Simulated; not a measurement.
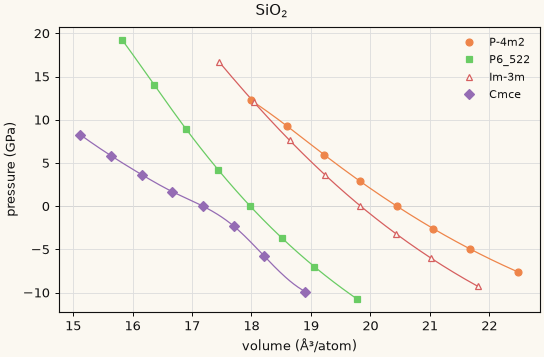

Plotted: pressure against volume, with one curve for each structure, for SiO₂.

Computed with an electronic-structure code: third-order Birch-Murnaghan fit to density functional energies at scaled volumes of the given relaxed cell, shape and atoms relaxed at each volume; energies count from the fitted minimum; plane waves with PAW datasets, Γ-centred k mesh. Level: r2SCAN, no spin polarisation.

- wave cutoff: 500 eV
- occupations: Gaussian
- smearing width: 0.02 eV

Settings that differ: P-4m2: k mesh 4×4×4; P6_522: k mesh 6×6×4; Im-3m: k mesh 4×4×4; Cmce: k mesh 4×4×4.

### Order the curves by fitted equilibrium volume, smallest first.

Cmce 17.11, P6_522 17.99, Im-3m 19.84, P-4m2 20.45 Å³/atom.

### Order the curves by fitted bulk modulus, smallest first.

Cmce 82, P-4m2 90, Im-3m 112, P6_522 131 GPa.

Limits of the calculation: poor fit (Cmce); pressure derivative unusual (P-4m2, Cmce); xc potential rough in thin density (P6_522, Im-3m, Cmce).

The computed values:

P-4m2:
```
volume (Å³/atom)  pressure (GPa)
          17.992           12.24
          18.605            9.23
          19.219            5.97
          19.832            2.86
          20.446            0.00
          21.059           -2.60
          21.672           -4.93
          22.490           -7.63
```

P6_522:
```
volume (Å³/atom)  pressure (GPa)
          15.821           19.27
          16.361           14.07
          16.900            8.92
          17.440            4.21
          17.979            0.00
          18.518           -3.72
          19.058           -7.00
          19.777          -10.74
```

Im-3m:
```
volume (Å³/atom)  pressure (GPa)
          17.451           16.73
          18.046           12.00
          18.641            7.62
          19.236            3.63
          19.830            0.04
          20.425           -3.16
          21.020           -6.01
          21.813           -9.29
```

Cmce:
```
volume (Å³/atom)  pressure (GPa)
          15.122            8.26
          15.637            5.84
          16.153            3.65
          16.668            1.68
          17.184            0.00
          17.699           -2.29
          18.215           -5.78
          18.902           -9.87
```

Wall times, where recorded: r2SCAN relaxation (7 runs, 18 atoms), 25 to 34 s each; r2SCAN cell relaxation (4 runs, 15 to 24 atoms), 31 s to 2.6 min each; r2SCAN fixed-volume relaxation (21 runs, 15 to 24 atoms), 56 s to 3.7 min each. They ran on 4 threads of virtual AMD Turin (Zen 5). Launch command: `dft run input.yaml --threads 4 --pin off --max-ram 10240MiB --backend cpu --events-out ev --progress --plain --runs-dir out`. The times give a sense of scale, and aren't a controlled comparison. The hosts were shared, so the times are rough. The program was a development build.
